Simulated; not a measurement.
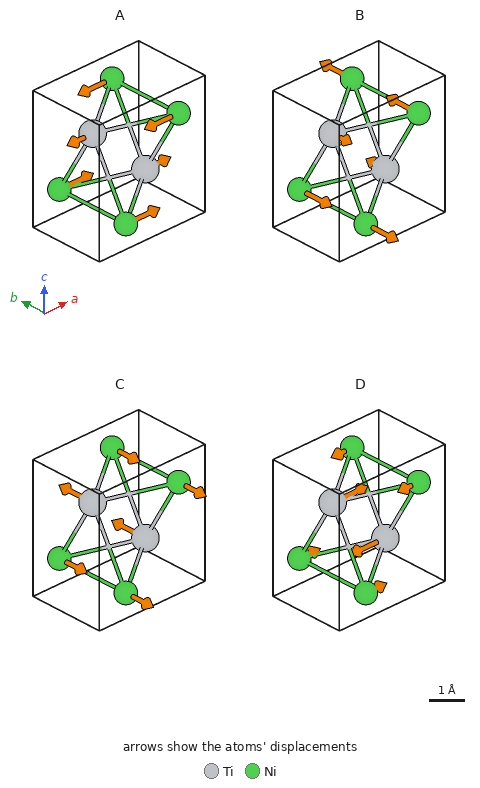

Four optical modes of a crystal of TiNi at the zone centre, in no order. The orange arrows are the displacements of the atoms (eigenvector over the root of the mass), of arbitrary overall length and sign. The picture is a ball-and-stick view of the cell of the calculation, seen from a free direction.

Computed with DFT PBE, scalar-relativistic, plane waves, PAW. (plane-wave cutoff 420 eV; k-point mesh 10 × 14 × 10; occupations fermi dirac; smearing width 0.15 eV; no spin polarisation)

The frequencies depend somewhat on the k-mesh and the smearing.

### Rank the modes by frequency, softest first.

A (114 cm⁻¹), B (146 cm⁻¹), C (197 cm⁻¹), D (253 cm⁻¹). A, B₂g: All motion is along a; atoms of one kind move against one another, with no net shift of any sublattice; the kinetic energy is shared as Ni 75 %, Ti 25 %. B, B₃g: All motion is along b; atoms of one kind move against one another, with no net shift of any sublattice; the kinetic energy is shared as Ni 85 %, Ti 15 %. C, B₂u: The Ti sublattice moves against the Ni sublattice, along b; the kinetic energy is shared as Ti 55 %, Ni 45 %. D, B₂g: All motion is along a; atoms of one kind move against one another, with no net shift of any sublattice; the kinetic energy is shared as Ti 75 %, Ni 25 %. The crystal is metallic in this run.

The PBE phonon run behind this took 76 s (wall time) on 2 threads (processor not recorded). The program was a development build.
